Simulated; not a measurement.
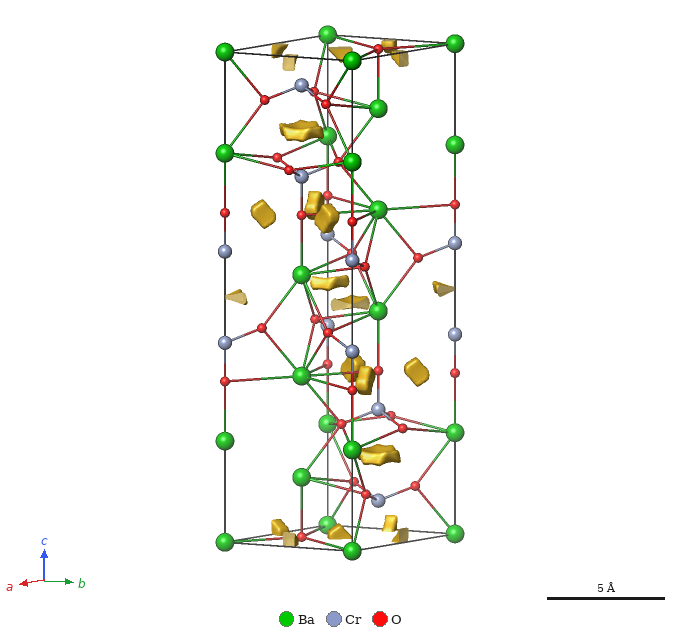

The yellow surface encloses the points that the centre of a probe sphere of radius 0.50 Å can occupy in Ba$_{3}$Cr$_{2}$O$_{8}$ in space group R-3m, computed on a grid of about 0.12 Å (1×1×1 cells shown, view from a free direction; pale faces close the region where the box cuts it).

Hard-sphere model; covalent radii (Cordero): Ba 2.15 Å, Cr 1.39 Å, O 0.66 Å.

Source of the atomic positions: the geometry relaxed with the program, DFT PBE, scalar-relativistic, plane waves, PAW.

```
Ba Cr O
1.0
     5.80455    0.00000    0.00000
    -2.90228    5.02689    0.00000
     0.00000    0.00000   21.48371
Ba Cr O
9 6 24
Direct
  0.00000 0.00000 0.00000
  0.33333 0.66667 0.87310
  0.00000 0.00000 0.79357
  0.66667 0.33333 0.33333
  0.00000 0.00000 0.20643
  0.66667 0.33333 0.12690
  0.33333 0.66667 0.66667
  0.66667 0.33333 0.53977
  0.33333 0.66667 0.46023
  0.66667 0.33333 0.74023
  0.66667 0.33333 0.92644
  0.33333 0.66667 0.07356
  0.33333 0.66667 0.25977
  0.00000 0.00000 0.40690
  0.00000 0.00000 0.59310
  0.82712 0.17288 0.89920
  0.82712 0.65424 0.89920
  0.34576 0.17288 0.89920
  0.50622 0.49378 0.76746
  0.98757 0.49378 0.76746
  0.50622 0.01243 0.76746
  0.33333 0.66667 0.99479
  0.00000 0.00000 0.67188
  0.49378 0.50622 0.23254
  0.49378 0.98757 0.23254
  0.01243 0.50622 0.23254
  0.17288 0.82712 0.10080
  0.65424 0.82712 0.10080
  0.17288 0.34576 0.10080
  0.00000 0.00000 0.32812
  0.66667 0.33333 0.00521
  0.16045 0.83955 0.56587
  0.16045 0.32090 0.56587
  0.67910 0.83955 0.56587
  0.83955 0.16045 0.43413
  0.32090 0.16045 0.43413
  0.83955 0.67910 0.43413
  0.66667 0.33333 0.66146
  0.33333 0.66667 0.33854
```

Do these regions connect?

They are isolated pockets that do not connect across cells.

What share of the cell can the probe's centre reach?

About 1.3 % of the volume (8.2 Å³ of 626.9 Å³).

Give the largest included and the largest free sphere.

The largest sphere that fits anywhere has a diameter of 1.54 Å; the largest that can travel through the crystal, about 0.6 Å.

How does the connectivity change as the probe shrinks?

Below a radius of about 0.32 Å the space forms a two-dimensional network in layers parallel to (001). Below a radius of about 0.18 Å the space forms a three-dimensional network. These are grid estimates, good to about 0.05 Å.

Timing: the PBE cell relaxation behind this (13 atoms in its input) needed 2.2 min of wall time on 4 threads of Intel Xeon 6975P-C (Granite Rapids), with a peak memory of 1.3 GiB. The command was `dft run input.yaml --threads 4 --pin off --max-ram 10240MiB --backend cpu --events-out ev --progress --plain --runs-dir out`. The host was shared, and the program was a development build.
